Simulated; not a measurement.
TiO2

The calculation's input:

```
crystal:
  lattice:
    - [-4.3507577183, 4.3507577183, 1.8875555959]
    - [4.3507577183, -4.3507577183, 1.8875555959]
    - [4.3507577183, 4.3507577183, -1.8875555959]
  atoms:
    - { symbol: Ti, position: [0.707718295, 0.002855245, 0.71057354] }
    - { symbol: Ti, position: [0.997144755, 0.707718295, 0.70486305] }
    - { symbol: Ti, position: [0.002855245, 0.292281705, 0.29513695] }
    - { symbol: Ti, position: [0.292281705, 0.997144755, 0.28942646] }
    - { symbol: O, position: [0.501136175, 0.150784715, 0.65192089] }
    - { symbol: O, position: [0.83833798, 0.8403974, 0.67873538] }
    - { symbol: O, position: [0.849215285, 0.501136175, 0.35035146] }
    - { symbol: O, position: [0.8403974, 0.16166202, 0.00205942] }
    - { symbol: O, position: [0.1596026, 0.83833798, 0.99794058] }
    - { symbol: O, position: [0.150784715, 0.498863825, 0.64964854] }
    - { symbol: O, position: [0.16166202, 0.1596026, 0.32126462] }
    - { symbol: O, position: [0.498863825, 0.849215285, 0.34807911] }
kpoints:
  mp_grid: { grid: [7, 7, 7] }
scf:
  occupations: { method: fermi_dirac, width: 0.02 }
hamiltonian:
  xc: pbe
  pseudopotentials: { kind: paw }
output:
  forces: true
  stress: true
  populations: true
  efg:
    quadrupole_moments_barn: { Ti: 0.247, O: -0.02558 }
    contact_densities: true
  write_density: true
  write_potential: true
  elf: true
  volumetric_format: npy
```

Command:

```sh
dft run input.yaml --threads 1 --pin off --max-ram 2560MiB --backend cpu --events-out ev --progress --plain --runs-dir out
```

Below, planes, directions and counts refer to the conventional cell (a = 8.70 Å, b = 8.70 Å, c = 3.78 Å, α = 90.00°, β = 90.00°, γ = 90.00°).

Space group I4/m; a structure from a database of computed crystals, not necessarily the ambient phase; computed pressure about 3 GPa in this cell; computed without spin polarisation.

The calculation used DFT, PBE, plane-wave PAW, default files, scalar-relativistic.

In a PAW calculation such maps are meaningful between the atoms, not at the nuclei.

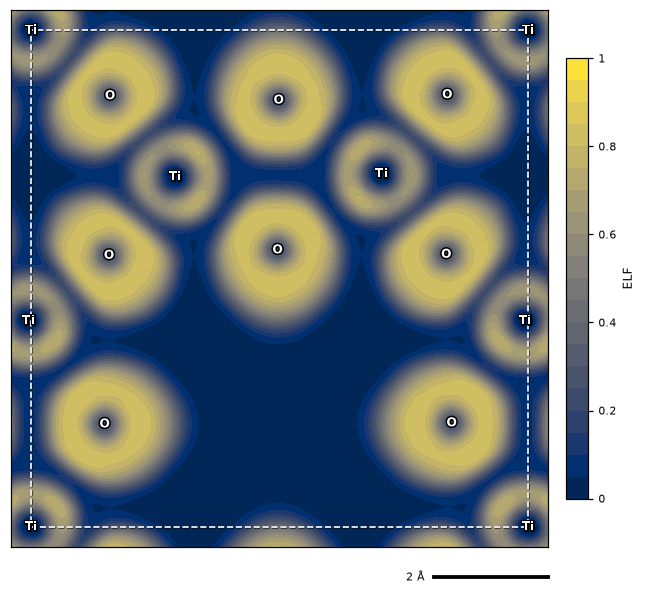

Figure 1. Electron localisation function on the (001) plane of the conventional cell.

Question: What does the map show?

Answer:
- The plane passes through Ti and O nuclei.
- Ti–O (1.80 Å): the ELF peaks at about 0.80 in the valence shell of O, 0.5 Å from its nucleus, and is about 0.25 at the midpoint (no shared electron pair shows on this line).
- The features right at Ti lie inside the PAW spheres, where the map follows smoothed inner orbitals and isn't to be read closely.

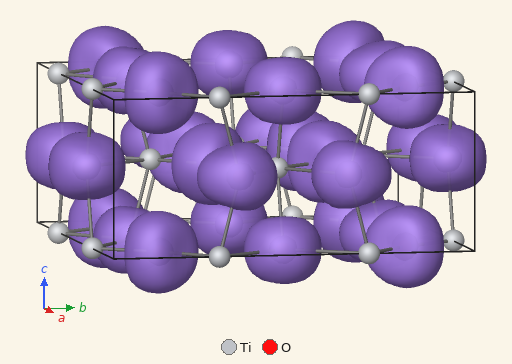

Figure 2. Isosurface of the electron localisation function at 0.65 (purple), seen at an oblique angle. Core shells and regions of very low density are left out. Sticks mark near contacts.

Question: What do the ELF domains correspond to?

Answer: The surface consists of 16 regions wrapped around O (the valence shell of each), counted in one cell of 24 atoms. Any copies at cell faces, edges or corners count once. Along the contacts the grid gives the following. Ti–O (1.95 Å): the ELF peaks at about 0.80 in the valence shell of O, 0.6 Å from its nucleus, and is about 0.20 at the midpoint; no localised pair shows between them.

Question: Metal or insulator at this level of theory?

Answer: It is gapped, with a Kohn–Sham gap of 1.7 eV on the k-point mesh, an upper bound to the gap of this method.

Timing: the run behind this (12 atoms in its input) took 28 s on one thread of Intel Xeon Platinum 8488C (Sapphire Rapids). The host was shared, so the time is rough. The program was a development build.
